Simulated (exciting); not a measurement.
**A series of single points on Rh**

System: Rh (Fm-3m, 1 atom in the cell).
Method: Kohn-Sham DFT of a periodic cell, PBEsol, all-electron LAPW+lo, shipped species files, no spin polarisation (exciting sodium).

The 7 runs differ only in the geometry, by an even scaling of the cell at fixed fractional positions. The structure derives from an entry of the Crystallography Open Database.

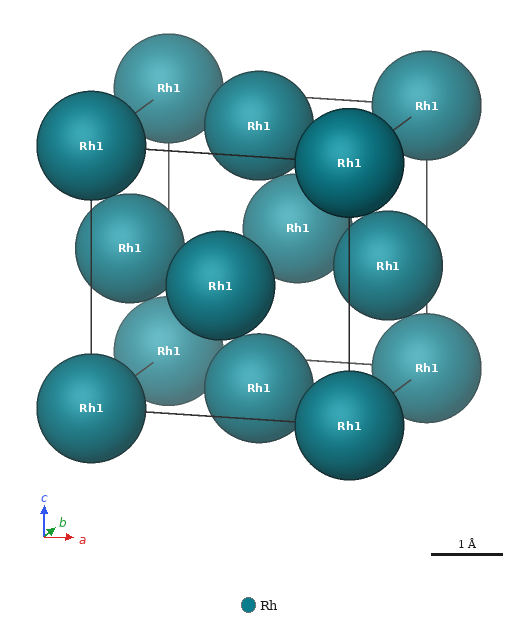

Figure 1. The structure of run 4 (spheres-only view of the cell 4 times as large as that of the calculation, set on its symmetry axes, seen slightly off an axis; atoms are numbered from 1 in the order of the input).

## Input of run 4
```
<input>
  <title>Rh</title>
  <structure speciespath="./" tshift="false">
    <crystal scale="1">
      <basevect>0.000000000000 3.586416725621 3.586416725621</basevect>
      <basevect>3.586416725621 0.000000000000 3.586416725621</basevect>
      <basevect>3.586416725621 3.586416725621 0.000000000000</basevect>
    </crystal>
    <species speciesfile="Rh.xml" rmt="2.3">
      <atom coord="0.000000000000 0.000000000000 0.000000000000"/>
    </species>
  </structure>
  <groundstate do="fromscratch" ngridk="12 12 12" rgkmax="9" gmaxvr="14" lmaxapw="10" lmaxmat="10" lmaxvr="8" xctype="GGA_PBE_SOL" stype="Fermi Dirac" swidth="0.00183747" nempty="12" ValenceRelativity="iora*" epsengy="1e-05" epspot="1e-05" maxscl="60" tforce="true" outputlevel="normal"/>
</input>
```

Command:
```bash
OMP_NUM_THREADS=1 exciting_smp
```

Run 2 has the same physical settings and fractional positions; its lattice vectors (Å) are:
```
   0.000000    1.872200    1.872200
   1.872200    0.000000    1.872200
   1.872200    1.872200    0.000000
```

## Results, with one run withheld

```tsv
run	volume per atom (Å³)	free energy per atom, from the lowest run given (meV)
1	12.851	32.89
2	13.125	?
3	13.398	0.00
4	13.671	0.49
5	13.945	11.21
6	14.218	29.16
7	14.492	55.52
```

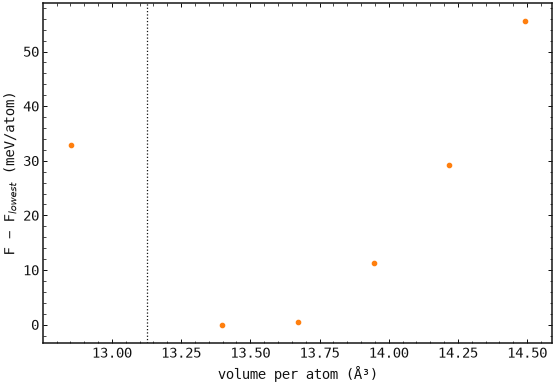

Figure 2. Free energy per atom of the runs given; the dotted line marks run 2.

Estimate the energy of run 2 from the others.

A cubic polynomial in V^(−2/3) (the Birch–Murnaghan form), fitted to the 6 runs given, misses them by at most 0.34 meV per atom. With x = V^(−2/3) − 0.17428 Å⁻², it reads F = 2.4946 − 3525.8 x + 8.8793e+05 x² + 3.7377e+06 x³ (meV per atom). At run 2 it gives 10.20 meV per atom, and the run itself gives 10.15. The fit has its minimum at 13.516 Å³ per atom, where V d²F/dV² gives 298 GPa: the bulk modulus at this level, since symmetry fixes the shape and the positions.

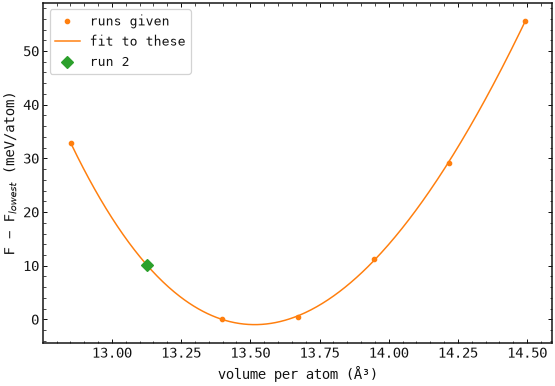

Figure 3. The fit and the withheld run.

## Some lines of the output (run 2)
```
[...]
 Absolute change in total energy   (target) :  0.762855E-03  ( 0.100000E-04)
 Total energy                               :     -4782.91129229
 Fermi energy                               :         0.48221432
 DOS at Fermi energy (states/Ha/cell)       :        23.46780411
 Absolute change in total energy   (target) :  0.265126E-03  ( 0.100000E-04)
 Total energy                               :     -4782.91130057
 Fermi energy                               :         0.48221433
 DOS at Fermi energy (states/Ha/cell)       :        23.46780572
 Absolute change in total energy   (target) :  0.828392E-05  ( 0.100000E-04)
 Total energy                               :     -4782.91130391
 DOS at Fermi energy (states/Ha/cell)       :        23.46781282
 Absolute change in total energy   (target) :  0.333177E-05  ( 0.100000E-04)
 Total energy                               :     -4782.91130347
 DOS at Fermi energy (states/Ha/cell)       :        23.46781176
```

Wall times: PBEsol equation of state (6 runs), 16 to 18 s each; PBEsol single point, 18 s. They ran on one thread of Intel Xeon Platinum 8488C (Sapphire Rapids). This isn't a like-for-like benchmark. The hosts were shared with other jobs.
